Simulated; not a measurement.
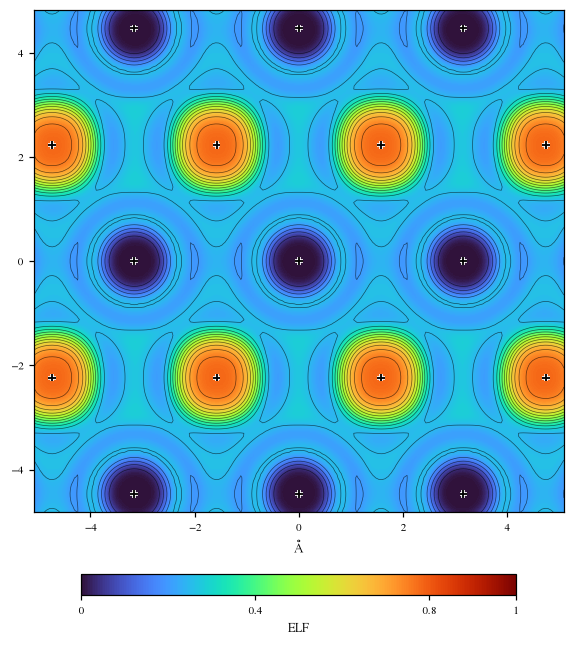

The ELF on a plane through atoms (crosses mark nuclei in the plane).

The calculation used DFT LDA, scalar-relativistic, plane waves, PAW.

Candidates:
A. InRh, a = 3.16 Å, b = 3.16 Å, c = 3.16 Å, α = 90.00°, β = 90.00°, γ = 90.00°. Space group Pm-3m; computed without spin polarisation.
B. MgRh, a = 3.05 Å, b = 3.05 Å, c = 3.05 Å, α = 90.00°, β = 90.00°, γ = 90.00°. Space group Pm-3m; computed without spin polarisation.

Question: Which candidate gave the map?

Answer: Candidate A: InRh on the (011) plane of the conventional cell, which holds In and Rh. In–Rh (2.74 Å): the ELF is about 0.25 at the midpoint (no localised pair shows between them).

Run times: of two timed runs behind this (LDA cell relaxation), the shorter took 15 s of wall time and the longer 25 s, on one thread of Arm Neoverse V1 or Arm Neoverse V2. Shared hosts; development build.
